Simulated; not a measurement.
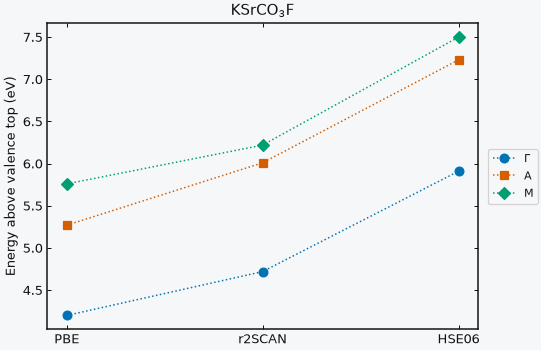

Lowest conduction level at each named k point, counted from the valence-band top at Γ, by several methods on one cell of KSrCO$_{3}$F, space group P-6m2 (No. 187), 7 atoms in the cell, relaxed with r2SCAN; a = 5.246 Å, c = 4.710 Å (hexagonal axes). All runs are without spin-orbit coupling and carry no moments.

| method | program | Γ (eV) | A (eV) | M (eV) |
| --- | --- | --- | --- | --- |
| PBE | unnamed code | 4.20 | 5.27 | 5.76 |
| r2SCAN | unnamed code | 4.72 | 6.01 | 6.22 |
| HSE06 | unnamed code | 5.91 | 7.23 | 7.50 |

What does PBE0 give? It was run as: PBE0, built-in PAW set, 6×6×6 k mesh, 420 eV cutoff, fixed occupations.

PBE0 keeps the long-range exact exchange that HSE06 screens off, so it lies above HSE06, here by 0.77 eV at Γ. PBE0 gives 6.68 eV at Γ, 8.01 eV at A and 8.27 eV at M, which is +2.48 eV from PBE at Γ.

Does PBE0 shift these levels rigidly from PBE?

The shifts are +2.48 eV at Γ, +2.74 eV at A and +2.51 eV at M, and at points that aren't plotted +2.88 eV (L), +2.71 eV (K) and +2.90 eV (H): over the named points that both runs hold, a spread of 0.42 eV on a mean of 2.70 eV, so one shift describes them only roughly.

How do the methods rank at Γ?

From low to high: PBE 4.20, r2SCAN 4.72, HSE06 5.91, PBE0 6.68 eV.

Settings. PBE: built-in PAW set, 6×6×6 k mesh, 420 eV cutoff, Fermi-Dirac smearing of 0.02 eV. r2SCAN: built-in PAW set, 6×6×6 k mesh, 500 eV cutoff, fixed occupations. HSE06: built-in PAW set, 6×6×6 k mesh, 420 eV cutoff, fixed occupations.

r2SCAN, HSE06 and PBE0: the PAW data sets were made with another functional. LDA, GGA and most meta-GGA functionals understate gaps.

Wall-clock times with 7 atoms in the input: PBE band structure, 9.4 s on 2 threads; r2SCAN single point, 12 s on 2 threads; HSE06 single point, 57 s on one NVIDIA H100 GPU, with 2 threads; PBE0 single point, 60 s on one NVIDIA H100 GPU, with 2 threads. They ran on 2 threads of AMD EPYC 7R13 (Zen 3), plus one NVIDIA H100 GPU for 2 of the runs. The times give a sense of scale, and aren't a controlled comparison. The hosts were shared, so the times are rough. The program was a development build.
